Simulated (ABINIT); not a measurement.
## SnS: dielectric calculation (part 1 of 2)

System: SnS (Fm-3m, 2 atoms in the cell).
Method: Kohn-Sham DFT of a periodic cell, PBE, PseudoDojo NC SR PBE v0.4.1 standard, no spin polarisation (ABINIT 10.8.3).

The structure derives from an entry of the Crystallography Open Database.

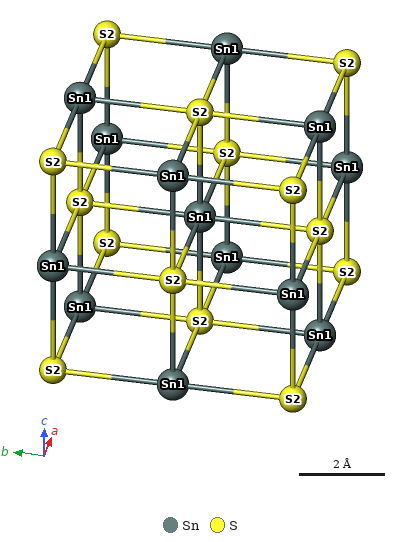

*The input geometry (ball-and-stick view of the cell 4 times as large as that of the calculation, set on its symmetry axes, seen at an oblique angle; atoms are numbered from 1 in the order of the input).*

### Key numbers

```json
{"quantity": "outcome", "value": "converged"}
{"quantity": "space group (tolerance 0.01 Å)", "value": "Fm-3m (225)"}
{"quantity": "electrons treated", "value": "20"}
{"quantity": "free energy", "value": "−2445.6307 eV"}
{"quantity": "Fermi energy of the self-consistent step", "value": "5.033 eV"}
{"quantity": "pressure", "value": "1.34 GPa"}
{"quantity": "largest force (length of the vector)", "value": "under 0.001 eV/Å"}
{"quantity": "ε∞ (xx, yy, zz)", "value": "16.56, 16.56, 16.56"}
{"quantity": "Born charges (mean of the diagonal)", "value": "Sn1 (4.90 e); S2 (−4.90 e)"}
```

### Notes

The settings depart from the standard set-up of this series, which can bear on the numbers. Points of doubt noted for this run: k mesh coarse for field response.

### Input file
```
# Datasets
ndtset 3

# Pseudopotentials
pp_dirpath "./"
pseudos "Sn.upf, S.upf"

# Structure
acell 3*1.0 Angstrom
rprim
     0.0000000000     2.9000000000     2.9000000000
     2.9000000000     0.0000000000     2.9000000000
     2.9000000000     2.9000000000     0.0000000000
ntypat 2
znucl 50 16
natom 2
typat 1 2
xred
            1/2            1/2            1/2
            0.0            0.0            0.0

# Plane-wave basis
ecut 35.0

# k points
ngkpt 4 4 4
nshiftk 4
shiftk
     0.5000000000     0.5000000000     0.5000000000
     0.5000000000     0.0000000000     0.0000000000
     0.0000000000     0.5000000000     0.0000000000
     0.0000000000     0.0000000000     0.5000000000

# Exchange and correlation
ixc 11

# Bands and occupations
nband 10
occopt 1

# SCF cycle
nstep 80
diemac 6.0

# Output
prteig 0
prtebands 0
prtwf 0
prtden 0
prtpot 0

# Dataset 1: ground state
kptopt1 1
tolvrs1 1.0e-15
prtwf1 1

# Dataset 2: derivatives of the wave functions by k
iscf2 -3
rfelfd2 2
rfdir2 1 1 1
getwfk2 1
kptopt2 2
nqpt2 1
qpt2 0.0 0.0 0.0
tolwfr2 1.0e-18
prtwf2 1

# Dataset 3: response at q = 0 to electric field
rfelfd3 3
rfdir3 1 1 1
getwfk3 1
getddk3 2
kptopt3 2
nqpt3 1
qpt3 0.0 0.0 0.0
tolvrs3 1.0e-8
```

### File mrgddb.in
```
merged_DDB
SnS
2
runo_DS1_DDB
runo_DS3_DDB
```

### File anaddb.abi
```
ddb_filepath "merged_DDB"
output_file "anaddb.abo"
outdata_prefix "ana"
asr 2
chneut 1
dipdip 1
dieflag 2
enunit 0
```

Command:
```bash
abinit run.abi > log 2>&1
mrgddb < mrgddb.in > mrgddb.log 2>&1
anaddb anaddb.abi > anaddb.log 2>&1
```

### Output
```
.Version 10.8.3 of ABINIT
 DATASET    1 : space group Fm -3 m (#225); Bravais cF (face-center cubic)
================================================================================
 Values of the parameters that define the memory need for DATASET  1.
     intxc =       0    ionmov =       0      iscf =       7    lmnmax =       6
     lnmax =       6     mgfft =      45  mpssoang =       3    mqgrid =    3001
     natom =       2  nloc_mem =       1    nspden =       1   nspinor =       1
    nsppol =       1      nsym =      48    n1xccc =    2501    ntypat =       2
    occopt =       1   xclevel =       2
       mpw =        3266          nfft =       91125          nkpt =          10
================================================================================
================================================================================

 DATASET    2 : space group Fm -3 m (#225); Bravais cF (face-center cubic)
================================================================================
 Values of the parameters that define the memory need for DATASET  2 (RF).
     intxc =       0      iscf =      -3    lmnmax =       6     lnmax =       6
     mgfft =      45  mpssoang =       3    mqgrid =    3001     natom =       2
  nloc_mem =       1    nspden =       1   nspinor =       1    nsppol =       1
      nsym =      48    n1xccc =    2501    ntypat =       2    occopt =       1
   xclevel =       2
      nfft =       91125          nkpt =         128
================================================================================
================================================================================

 DATASET    3 : space group Fm -3 m (#225); Bravais cF (face-center cubic)
================================================================================
 Values of the parameters that define the memory need for DATASET  3 (RF).
     intxc =       0      iscf =       7    lmnmax =       6     lnmax =       6
     mgfft =      45  mpssoang =       3    mqgrid =    3001     natom =       2
  nloc_mem =       1    nspden =       1   nspinor =       1    nsppol =       1
      nsym =      48    n1xccc =    2501    ntypat =       2    occopt =       1
   xclevel =       2
      nfft =       91125          nkpt =         128
================================================================================
================================================================================

--------------------------------------------------------------------------------
------------- Echo of variables that govern the present computation ------------
--------------------------------------------------------------------------------
 -outvars: echo values of preprocessed input variables --------
            acell      1.8897261259E+00  1.8897261259E+00  1.8897261259E+00 Bohr
              amu      1.18710000E+02  3.20660000E+01
           diemac      6.00000000E+00
             ecut      3.50000000E+01 Hartree
           getddk1          0
           getddk2          0
           getddk3          2
           getwfk1          0
           getwfk2          1
           getwfk3          1
             iscf1          7
             iscf2         -3
             iscf3          7
              ixc          11
           jdtset        1    2    3
                       outvar_i_n : Printing only first  50 k-points.
           kptopt1          1
           kptopt2          2
           kptopt3          2
         kptrlatt        4   -4    4     -4    4    4     -4   -4    4
          kptrlen      4.38416461E+01
            natom           2
            nband1         10
            nband2         10
            nband3         10
           ndtset           3
            ngfft          45      45      45
             nkpt1         10
             nkpt2        128
             nkpt3        128
             nqpt1          0
             nqpt2          1
             nqpt3          1
            nstep          80
             nsym          48
           ntypat           2
        optdriver1          0
        optdriver2          1
        optdriver3          1
           prtden           0
        prtebands           0
           prteig           0
            prtwf1          1
            prtwf2          1
            prtwf3          0
           rfelfd1          0
           rfelfd2          2
           rfelfd3          3
            rprim      0.0000000000E+00  2.9000000000E+00  2.9000000000E+00
                       2.9000000000E+00  0.0000000000E+00  2.9000000000E+00
                       2.9000000000E+00  2.9000000000E+00  0.0000000000E+00
           shiftk      5.00000000E-01  5.00000000E-01  5.00000000E-01
          spgroup         225
           tolvrs1     1.00000000E-15
           tolvrs2     0.00000000E+00
           tolvrs3     1.00000000E-08
           tolwfr1     0.00000000E+00
           tolwfr2     1.00000000E-18
           tolwfr3     0.00000000E+00
            typat      1  2
                       outvars : Printing only first  50 k-points.
           xangst      2.9000000000E+00  2.9000000000E+00  2.9000000000E+00
                       0.0000000000E+00  0.0000000000E+00  0.0000000000E+00
            xcart      5.4802057651E+00  5.4802057651E+00  5.4802057651E+00
                       0.0000000000E+00  0.0000000000E+00  0.0000000000E+00
             xred      5.0000000000E-01  5.0000000000E-01  5.0000000000E-01
                       0.0000000000E+00  0.0000000000E+00  0.0000000000E+00
            znucl       50.00000   16.00000

================================================================================

 chkinp: Checking input parameters for consistency, jdtset=   1.

 chkinp: Checking input parameters for consistency, jdtset=   2.

 chkinp: Checking input parameters for consistency, jdtset=   3.

================================================================================
== DATASET  1 ==================================================================

--- !DatasetInfo
iteration_state: {dtset: 1, }
dimensions: {natom: 2, nkpt: 10, mband: 10, nsppol: 1, nspinor: 1, nspden: 1, mpw: 3266, }
cutoff_energies: {ecut:  35.0, pawecutdg:  -1.0, }
electrons: {nelect:   2.00000000E+01, charge:   0.00000000E+00, occopt:   1.00000000E+00, tsmear:   1.00000000E-02, }
meta: {optdriver: 0, ionmov: 0, optcell: 0, iscf: 7, paral_kgb: 0, }
...

 Exchange-correlation functional for the present dataset will be:
  GGA: Perdew-Burke-Ernzerhof functional - ixc=11
  J.P.Perdew, K.Burke, M.Ernzerhof, PRL 77, 3865 (1996)

 Real(R)+Recip(G) space primitive vectors, cartesian coordinates (Bohr,Bohr^-1):
 R(1)=  0.0000000  5.4802058  5.4802058  G(1)= -0.0912374  0.0912375  0.0912375
 R(2)=  5.4802058  0.0000000  5.4802058  G(2)=  0.0912375 -0.0912374  0.0912375
 R(3)=  5.4802058  5.4802058  0.0000000  G(3)=  0.0912375  0.0912375 -0.0912374
 Unit cell volume ucvol=  3.2917026E+02 bohr^3
 Angles (23,13,12)=  6.00000000E+01  6.00000000E+01  6.00000000E+01 degrees

 getcut: wavevector=  0.0000  0.0000  0.0000  ngfft=  45  45  45
         ecut(hartree)=     35.000   => boxcut(ratio)=   2.13178

--- Pseudopotential description ------------------------------------------------
- pspini: atom type   1  psp file is ./Sn.upf
  50.00000  14.00000  171031                  znucl, zion, pspdat
12 -101130 2 -1 1628                          pspcod,pspxc,lmax,lloc,mmax
     nproj     2     2     2

- pspini: atom type   2  psp file is ./S.upf
  16.00000   6.00000  171031                  znucl, zion, pspdat
12 -101130 2 -1 1146                          pspcod,pspxc,lmax,lloc,mmax
     nproj     2     2     2

   8.33383582E+02                                ecore*ucvol(ha*bohr**3)
--------------------------------------------------------------------------------

================================================================================

--- !BeginCycle
iteration_state: {dtset: 1, }
solver: {iscf: 7, nstep: 80, nline: 4, wfoptalg: 0, }
tolerances: {tolvrs: 1.00E-15, }
...

     iter   Etot(hartree)      deltaE(h)  residm     vres2
 ETOT  1  -88.747420929151    -8.875E+01 5.653E-01 2.011E+02
 ETOT  2  -89.859197774116    -1.112E+00 1.670E-02 1.069E+02
 ETOT  3  -89.874331783241    -1.513E-02 4.201E-04 6.725E+00
 ETOT  4  -89.875161620233    -8.298E-04 5.571E-05 6.992E-01
 ETOT  5  -89.875215149083    -5.353E-05 7.349E-06 3.071E-01
 ETOT  6  -89.875268514208    -5.337E-05 7.827E-07 1.117E-02
 ETOT  7  -89.875270510129    -1.996E-06 7.865E-08 1.338E-05
 ETOT  8  -89.875270518203    -8.074E-09 2.752E-09 5.132E-06
 ETOT  9  -89.875270519801    -1.598E-09 8.435E-10 8.141E-08
 ETOT 10  -89.875270519879    -7.842E-11 3.338E-11 5.814E-09
 ETOT 11  -89.875270519888    -8.612E-12 1.137E-11 2.755E-11
 ETOT 12  -89.875270519894    -5.883E-12 4.442E-13 6.701E-11
 ETOT 13  -89.875270519890     3.610E-12 1.558E-13 2.869E-13
 ETOT 14  -89.875270519891    -8.811E-13 6.138E-15 4.930E-15
 ETOT 15  -89.875270519890     1.634E-12 2.148E-15 3.621E-14
 ETOT 16  -89.875270519894    -4.491E-12 8.187E-17 2.464E-15
 ETOT 17  -89.875270519891     3.183E-12 2.941E-17 1.748E-15
 ETOT 18  -89.875270519889     1.691E-12 1.054E-18 3.025E-16

 At SCF step   18       vres2   =  3.02E-16 < tolvrs=  1.00E-15 =>converged.

 Cartesian components of stress tensor (hartree/bohr^3)
  sigma(1 1)= -4.56777042E-05  sigma(3 2)=  0.00000000E+00
  sigma(2 2)= -4.56777042E-05  sigma(3 1)=  0.00000000E+00
  sigma(3 3)= -4.56777042E-05  sigma(2 1)=  0.00000000E+00

--- !ResultsGS
iteration_state: {dtset: 1, }
comment   : Summary of ground state results
lattice_vectors:
- [  0.0000000,   5.4802058,   5.4802058, ]
- [  5.4802058,   0.0000000,   5.4802058, ]
- [  5.4802058,   5.4802058,   0.0000000, ]
lattice_lengths: [   7.75018,    7.75018,    7.75018, ]
lattice_angles: [ 60.000,  60.000,  60.000, ] # degrees, (23, 13, 12)
lattice_volume:   3.2917026E+02
convergence: {deltae:  1.691E-12, res2:  3.025E-16, residm:  1.054E-18, diffor: null, }
etotal    :  -8.98752705E+01
entropy   :   0.00000000E+00
fermie    :   1.84951544E-01
cartesian_stress_tensor: # hartree/bohr^3
- [ -4.56777042E-05,   0.00000000E+00,   0.00000000E+00, ]
- [  0.00000000E+00,  -4.56777042E-05,   0.00000000E+00, ]
- [  0.00000000E+00,   0.00000000E+00,  -4.56777042E-05, ]
pressure_GPa:   1.3439E+00
xred      :
- [  5.0000E-01,   5.0000E-01,   5.0000E-01, Sn]
- [  0.0000E+00,   0.0000E+00,   0.0000E+00,  S]
cartesian_forces: # hartree/bohr
- [ -0.00000000E+00,  -0.00000000E+00,  -0.00000000E+00, ]
- [ -0.00000000E+00,  -0.00000000E+00,  -0.00000000E+00, ]
force_length_stats: {min:   0.00000000E+00, max:   0.00000000E+00, mean:   0.00000000E+00, }
...

 Integrated electronic density in atomic spheres:
 ------------------------------------------------
 Atom  Sphere_radius  Integrated_density
    1        2.00000         10.55508144
    2        2.00000          3.83284103
================================================================================

 ----iterations are completed or convergence reached----

 Mean square residual over all n,k,spin=   10.755E-21; max=  10.541E-19
 reduced coordinates (array xred) for    2 atoms
       0.500000000000      0.500000000000      0.500000000000
       0.000000000000      0.000000000000      0.000000000000
 rms dE/dt=  0.0000E+00; max dE/dt=  0.0000E+00; dE/dt below (all hartree)
    1       0.000000000000      0.000000000000      0.000000000000
    2       0.000000000000      0.000000000000      0.000000000000

 cartesian coordinates (angstrom) at end:
    1      2.90000000000000     2.90000000000000     2.90000000000000
    2      0.00000000000000     0.00000000000000     0.00000000000000

 cartesian forces (hartree/bohr) at end:
    1     -0.00000000000000    -0.00000000000000    -0.00000000000000
    2     -0.00000000000000    -0.00000000000000    -0.00000000000000
 frms,max,avg= 0.0000000E+00 0.0000000E+00   0.000E+00  0.000E+00  0.000E+00 h/b

 cartesian forces (eV/Angstrom) at end:
    1     -0.00000000000000    -0.00000000000000    -0.00000000000000
    2     -0.00000000000000    -0.00000000000000    -0.00000000000000
 frms,max,avg= 0.0000000E+00 0.0000000E+00   0.000E+00  0.000E+00  0.000E+00 e/A
 length scales=  1.889726125908  1.889726125908  1.889726125908 bohr
              =  1.000000000000  1.000000000000  1.000000000000 angstroms
 Fermi (or HOMO) energy (hartree) =   0.18495   Average Vxc (hartree)=  -0.36742
 Eigenvalues (hartree) for nkpt=  10  k points:
 kpt#   1, nband= 10, wtk=  0.09375, kpt= -0.1250 -0.2500  0.0000 (reduced coord)
  -0.59771   -0.59757   -0.59743   -0.59732   -0.59707   -0.30052   -0.03809    0.08920
   0.09293    0.16225
 prteigrs : prtvol=0 or 1, do not print more k-points.

--- !EnergyTerms
iteration_state     : {dtset: 1, }
comment             : Components of total free energy in Hartree
kinetic             :  5.08460340625582E+01
hartree             :  1.98032732968912E+01
xc                  : -2.52012965054616E+01
Ewald energy        : -5.68757442367044E+01
psp_core            :  2.53177058105653E+00
local_psp           : -6.01125863421293E+01
non_local_psp       : -2.08667213760998E+01
total_energy        : -8.98752705198892E+01
total_energy_eV     : -2.44563070007873E+03
band_energy         : -6.11405827807121E+00
...

 Cartesian components of stress tensor (hartree/bohr^3)
  sigma(1 1)= -4.56777042E-05  sigma(3 2)=  0.00000000E+00
  sigma(2 2)= -4.56777042E-05  sigma(3 1)=  0.00000000E+00
  sigma(3 3)= -4.56777042E-05  sigma(2 1)=  0.00000000E+00

-Cartesian components of stress tensor (GPa)         [Pressure=  1.3439E+00 GPa]
- sigma(1 1)= -1.34388446E+00  sigma(3 2)=  0.00000000E+00
- sigma(2 2)= -1.34388446E+00  sigma(3 1)=  0.00000000E+00
- sigma(3 3)= -1.34388446E+00  sigma(2 1)=  0.00000000E+00

================================================================================
== DATASET  2 ==================================================================

--- !DatasetInfo
iteration_state: {dtset: 2, }
dimensions: {natom: 2, nkpt: 128, mband: 10, nsppol: 1, nspinor: 1, nspden: 1, mpw: 3266, }
cutoff_energies: {ecut:  35.0, pawecutdg:  -1.0, }
electrons: {nelect:   2.00000000E+01, charge:   0.00000000E+00, occopt:   1.00000000E+00, tsmear:   1.00000000E-02, }
meta: {optdriver: 1, rfelfd: 2, }
...

 mkfilename : getwfk/=0, take file _WFK from output of DATASET   1.

 Exchange-correlation functional for the present dataset will be:
  GGA: Perdew-Burke-Ernzerhof functional - ixc=11
  J.P.Perdew, K.Burke, M.Ernzerhof, PRL 77, 3865 (1996)
```
